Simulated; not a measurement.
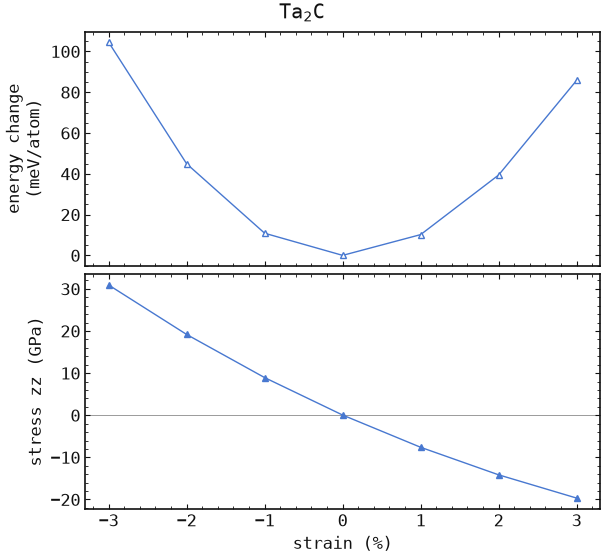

Calculation: energy, stress and cell of a relaxed crystal along a series of strains, atoms and what the cell freedom names relaxed within the symmetry; stress is positive in compression; plane waves with PAW datasets, Γ-centred k mesh; energies extrapolated to zero smearing. Level: r2SCAN, no spin polarisation.

- wave cutoff: 500 eV
- k mesh: 18×18×10
- occupations: Gaussian
- smearing width: 0.1 eV
- strain kind: isotropic
- cell freedom: cell held, all vectors scaled

Cell as given: a = 3.110 Å, b = 3.110 Å, c = 4.942 Å, α = 90.00°, β = 90.00°, γ = 120.00°; 3 atoms.

Energy change and stress zz against strain for Ta₂C, space group P-3m1 (No. 164).

The energy rises on both sides of the starting structure, which is therefore the lowest of these points. The energy change is 104 meV/atom at strain −3 % and 86 meV/atom at 3 %; the lowest computed point is at strain 0 % (0 meV/atom). The stress zz falls from 30.91 GPa at strain −3 % to −19.67 GPa at 3 %, and changes sign near 0 %. The solid is metallic at every point.

Wall times with 3 atoms in the input: r2SCAN single point, 43 s on one thread of Intel Xeon at 2.5 GHz (Skylake/Cascade Lake); r2SCAN relaxation (6 runs), 1.7 to 2.6 min each on one thread of Arm Neoverse V1. Each time covers all that its run computed. The hosts were shared, so the times are rough. The program was a development build.
